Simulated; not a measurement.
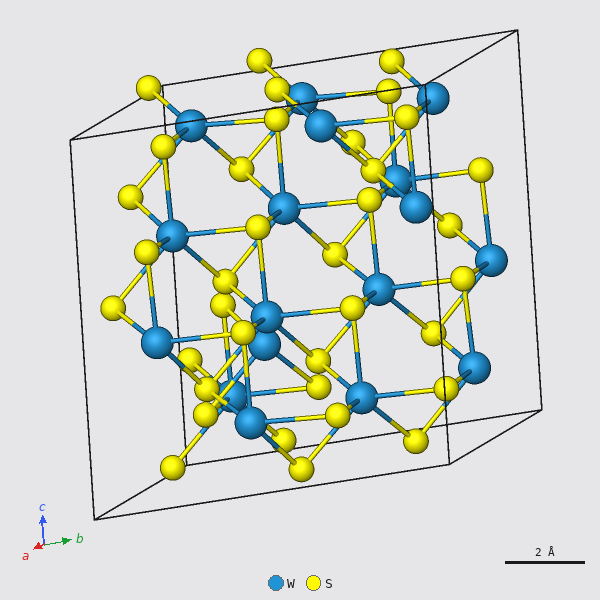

Structure drawing (ball-and-stick), viewed slightly off an axis. The edges of the supercell are marked. The host is WS₂, in a cell of 48 sites, and the cell carries a charge of +3.

**Name the defect and give its surroundings.**

An interstitial tungsten atom. It is bonded to three S in a trigonal pyramidal arrangement at about 2.4 Å. Some metal-metal contacts may not be counted.

Electronic-structure method: unnamed code, DFT PBE, scalar-relativistic, plane waves, PAW. Parameters: a basis cut at 420 eV, 2×2×2 k-mesh, Gaussian smearing of 0.01 eV, collinear spins.

**Does the calculation give a net moment?**

Yes, a net moment of 1.0 μB per cell in this solution, though bands are partly filled on the k-mesh, so it needn't be a moment of the defect.

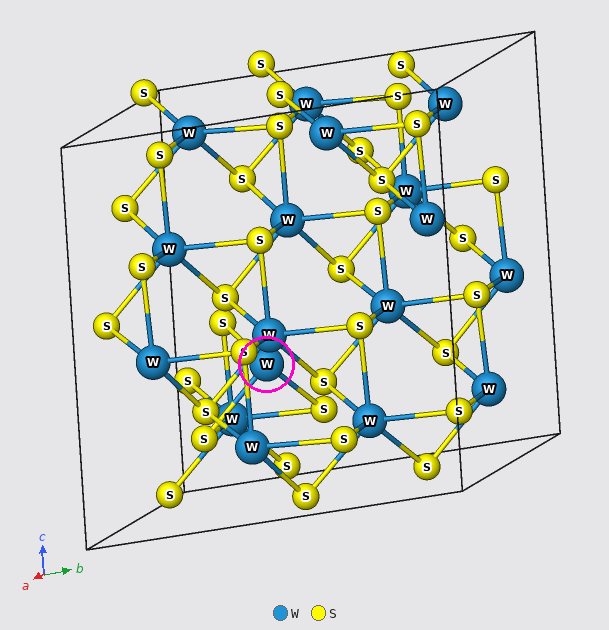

The same cell with a ring at the defect's site.

The atoms were relaxed in the host's cell with DFT PBE, scalar-relativistic, plane waves, PAW.

The PBE relaxation behind this (49 atoms in its input) needed 2.7 min of wall time on 4 threads of AMD EPYC 9R45 (Zen 5), with a peak memory of 5 GiB. The machine was shared, so the time is rough. The program was a development build.
